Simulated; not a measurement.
```
Ti
1.0
     2.84056    0.00000   -0.00040
     0.00000    2.84056   -0.00040
    -0.00060   -0.00060    4.24987
Ti
2
Direct
  0.00000 0.00000 0.00000
  0.50000 0.50000 0.50000
```

Space group I4/mmm (the run itself found C2/m); changed on purpose from its base cell (band edges of the strained film's bulk); computed without spin polarisation.

Level of theory: DFT r2SCAN, scalar-relativistic, plane waves, PAW.

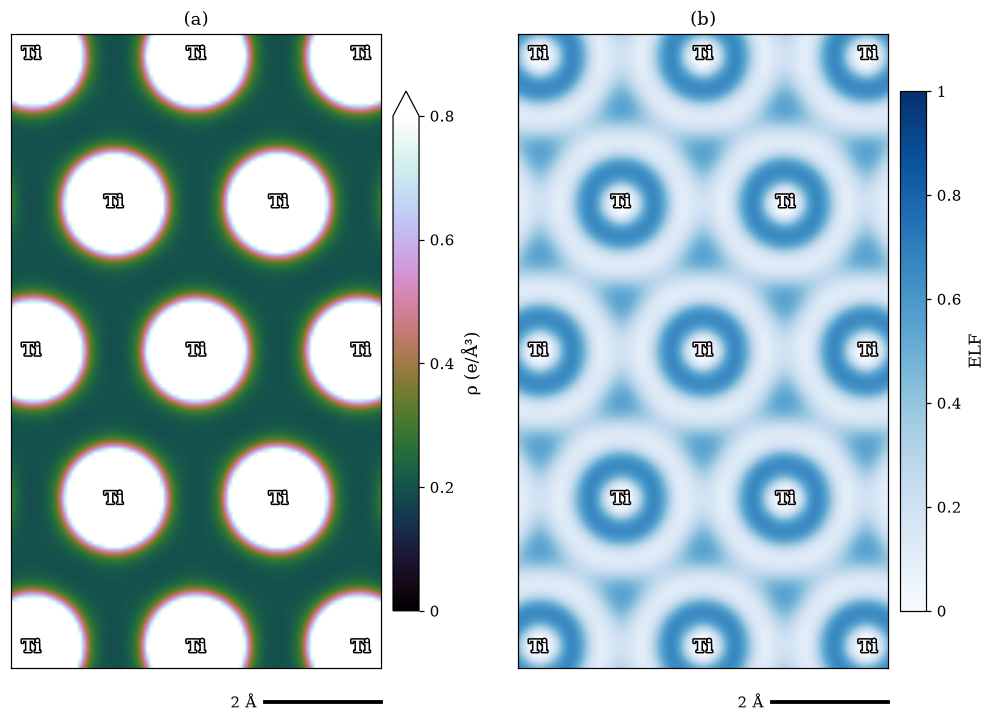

Ti. (a) valence charge density (pseudo); (b) ELF on the (011) plane of the conventional cell.

In a PAW calculation such maps are meaningful between the atoms, not at the nuclei.

> What do the fields say about this system?

The section cuts through Ti sites. Ti–Ti (2.84 Å): ρ is about 0.19 e/Å³ halfway; the ELF is about 0.20 at the midpoint: no localised pair shows between them. Ti–Ti (2.92 Å): the density is about 0.19 e/Å³ at the midpoint; the ELF is about 0.25 at the midpoint; no localised pair shows between them. Between the atoms the lowest density in this plane is 0.19 e/Å³. The features right at Ti lie inside the PAW spheres, where the map follows smoothed inner orbitals and isn't to be read closely.

> Metal or insulator at this level of theory?

It is gapless in this calculation (a metal or semimetal).

Cost: the r2SCAN single point behind this took 11 s on 2 threads of Intel Xeon Platinum 8259CL (Skylake/Cascade Lake), with a peak memory of 0.55 GiB. The command was `dft run input.yaml --threads 2 --pin off --max-ram 5120MiB --backend cpu --events-out ev --progress --plain --runs-dir out`. The host was shared with other jobs. The program was a development build.
